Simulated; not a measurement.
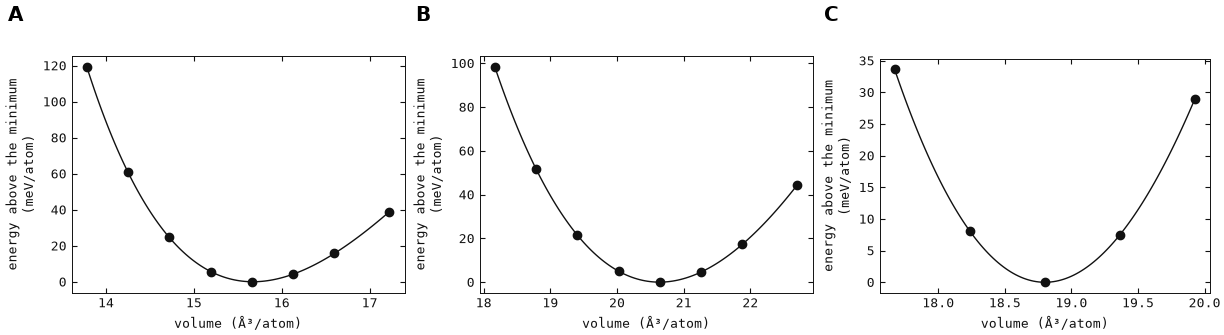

Each panel shows the energy above the minimum against volume for one of these solids: BaAs₂Rh₂, I4/mmm (No. 139); CaP₂Ru₂, I4/mmm (No. 139); Ta₂O₅, I4/mmm (No. 139).

Computed with an electronic-structure code: third-order Birch-Murnaghan fit to density functional energies at scaled volumes of the given relaxed cell, shape and atoms relaxed at each volume; energies count from the fitted minimum; plane waves with PAW datasets, Γ-centred k mesh. Level: PBEsol, no spin polarisation.

**Which panel belongs to which solid?**

A is CaP₂Ru₂ (energy above the minimum from −0.2 meV/atom to 119.3 meV/atom, V0 15.67 Å³/atom, B0 111 GPa); B is BaAs₂Rh₂ (energy above the minimum from 0.0 meV/atom to 98.4 meV/atom, V0 20.64 Å³/atom, B0 82.9 GPa); C is Ta₂O₅ (energy above the minimum from 0.0 meV/atom to 33.6 meV/atom, V0 18.8 Å³/atom, B0 148 GPa).

For CaP₂Ru₂, limits of the calculation: pressure derivative unusual.

Time and hardware: 21 of the runs behind this (inputs of 5 to 7 atoms) needed 36 s to 3.2 min of wall time each (median 66 s), on 2 threads of various Arm Neoverse and Intel Xeon processors. The hosts were shared, and the program was a development build.
